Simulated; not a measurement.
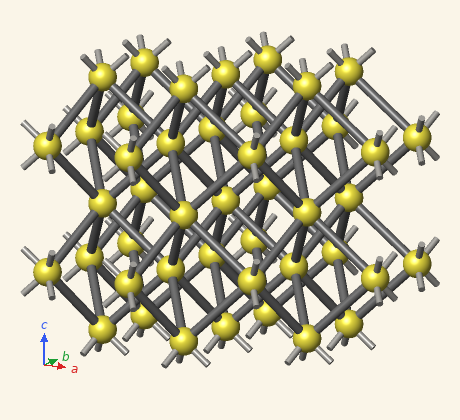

The net above was derived from one of the structures below (computed or model cells, partly hypothetical) by pruning terminal atoms and folding two-connected atoms into edges (only the bonds listed count; of a layer or chain structure one layer or chain is shown).

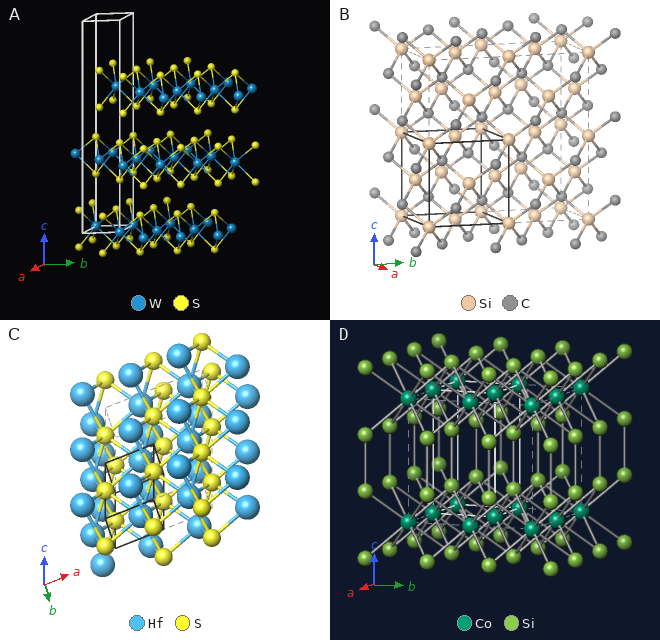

A: WS₂ (bonds: S–W below 2.7 Å)
B: SiC (bonds: C–Si below 2.1 Å)
C: HfS (bonds: Hf–S below 2.9 Å)
D: CoSi₂ (bonds: Co–Si below 2.7 Å and Si–Si below 2.5 Å)
All are geometries used in or obtained from electronic-structure calculations.

Which structure gives this net?

Answer. C, HfS: a uninodal 6-connected, three-periodic net; Hf and S are 6-connected nodes. It is the acs net, known from WC. The others give a binodal (3,6)-connected, two-periodic (layers) net (A), a uninodal 4-connected, three-periodic net (B) and a binodal (5,8)-connected, three-periodic net (D).

Timing: 4 timed runs behind this (inputs of 2 to 3 atoms) took 20 to 84 s of wall time each, on one thread of AMD EPYC 9R45 (Zen 5) or Intel Xeon at 2.5 GHz (Skylake/Cascade Lake), where recorded. Some hosts were shared, so the times are rough. The program was a development build.
